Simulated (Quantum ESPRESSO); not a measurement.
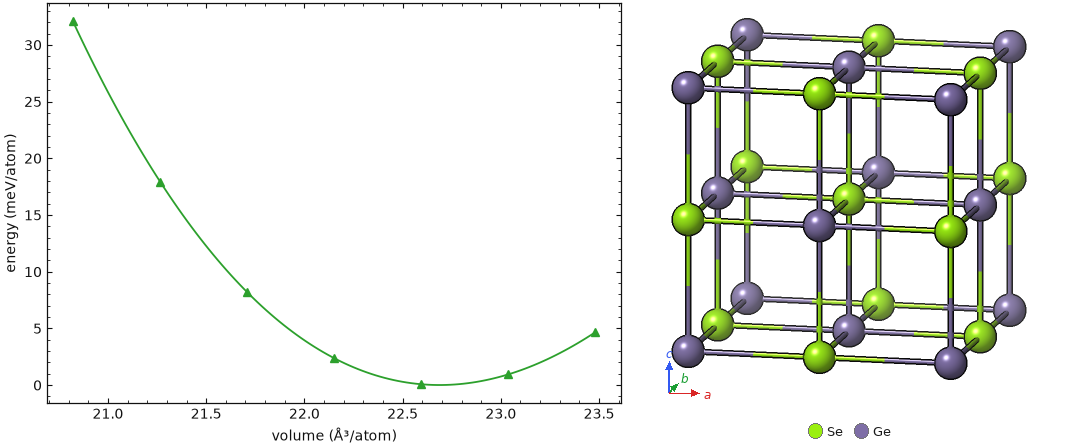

The figure shows the energy against volume for GeSe, space group Fm-3m (No. 225). The conventional cell is drawn beside the plot.

Starting cell:
```xyz
2
Lattice="0.0000 2.8085 2.8085 2.8085 0.0000 2.8085 2.8085 2.8085 0.0000" Properties=species:S:1:pos:R:3 pbc="T T T"
Se    2.8085    2.8085    2.8085
Ge    0.0000    0.0000    0.0000
```

How it was computed, with Quantum ESPRESSO 7.5: plane-wave DFT, no spin polarisation; energies at scaled volumes of the given cell, shape and fractions fixed, counted from the fit's minimum, third-order Birch-Murnaghan fit. Level: PBE.

k mesh 8×8×8; occupations Fermi–Dirac; smearing width 0.05 eV; potentials SSSP 1.3 efficiency PBE; wave cutoff 748.3 eV; density cutoff 5987 eV.

This calculation gives: equilibrium volume 22.69 Å³/atom and bulk modulus 57.3 GPa.

Now Ge is replaced by Lu on all its sites, which gives LuSe in the same structure. The second calculation uses k mesh 8×8×8. What happens?

The equilibrium volume falls from 22.69 to 22.48 Å³/atom (−0.9 %) and the bulk modulus rises from 57.3 to 82.0 GPa (+43 %).

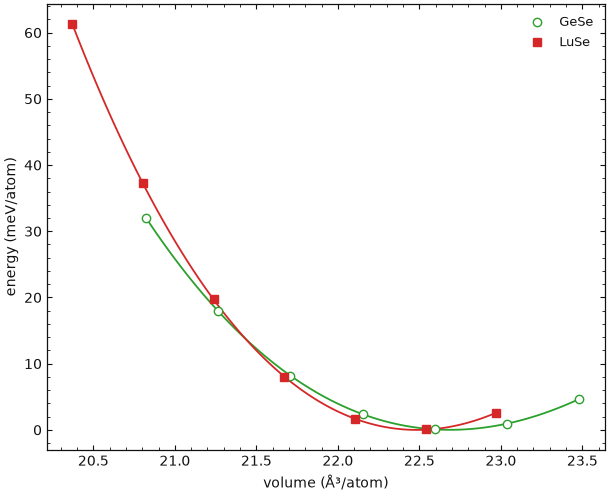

The two results together.

V0 and the bulk modulus come from third-order Birch–Murnaghan fits.

Timing: of two timed runs behind this (PBE equation of state; inputs of 2 atoms), the shorter took 2.4 min of wall time and the longer 6.8 min, on one thread of Arm Neoverse V1 or Intel Xeon Platinum 8488C (Sapphire Rapids). Launch command: `OMP_NUM_THREADS=1 pw.x -in pw.in > pw.out`. The hosts were shared with other jobs.
